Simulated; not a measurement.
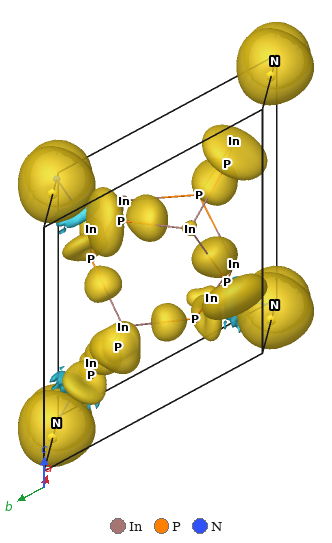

*In8P8N (cell charge −2, with a compensating background) (cell with a defect). Isosurfaces of the spin density (up minus down) at +0.003 (yellow) and −0.003 e/Å³ (cyan), seen at an oblique angle. Sticks mark near contacts.*

Spin-polarised.

The calculation used an electronic-structure code, DFT PBE, scalar-relativistic, plane waves, PAW.

In a PAW calculation such maps are meaningful between the atoms, not at the nuclei.

> Which atoms carry the moments, and with what signs?

The largest spin moments sit on N: +0.6 μB in one cell of 17 atoms: a single local moment. The cell of the calculation (17 atoms) carries 1.0 μB of net spin moment.

Time and hardware: the PBE relaxation behind this needed 2.6 min of wall time on 4 threads of virtual AMD Turin (Zen 5). Shared host; development build.
